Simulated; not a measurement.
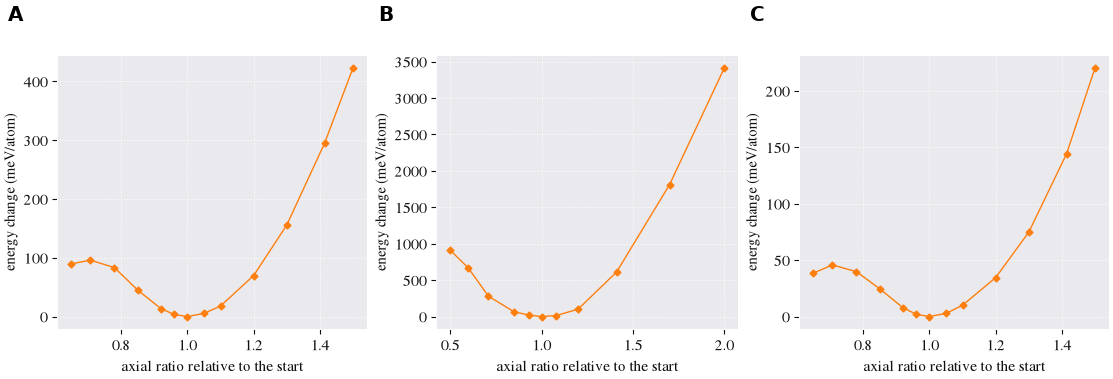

Each panel shows the energy change against relative axial ratio for one of these solids: Al, Fm-3m (No. 225), 16.6 Å³/atom, path tetragonal; Ta, Fm-3m (No. 225), 18.8 Å³/atom, path trigonal; Ti, Fm-3m (No. 225), 16.7 Å³/atom, path tetragonal.

Calculation: deformation of a crystal at fixed volume, lengths along the axis scaled against those across it, fractional coordinates fixed, by plane-wave density functional theory with PAW datasets, free energies less that of the undisturbed cell, pressure positive in compression; scalar-relativistic. Level: PBEsol, no spin polarisation.

**Which panel belongs to which solid?**

A is Al (energy change from 0 meV/atom to 423 meV/atom); B is Ta (energy change from 0 meV/atom to 3416 meV/atom); C is Ti (energy change from 0 meV/atom to 221 meV/atom).

For Al, limits of the calculation: reference crystal is not relaxed.

For Ta, limits of the calculation: atoms far too close at some points of the scan; reference crystal is not relaxed.

For Ti, limits of the calculation: reference crystal is not relaxed.

Run times: 37 of the runs behind this (PBEsol single point) took 3.5 to 18 s of wall time each (median 8.7 s), on one thread of Arm Neoverse N1 or Arm Neoverse V1. Launch command: `dft run input.yaml --threads 1 --pin off --max-ram 2560MiB --backend cpu --events-out ev --progress --plain --runs-dir out`. The hosts were shared with other jobs. The program was a development build.
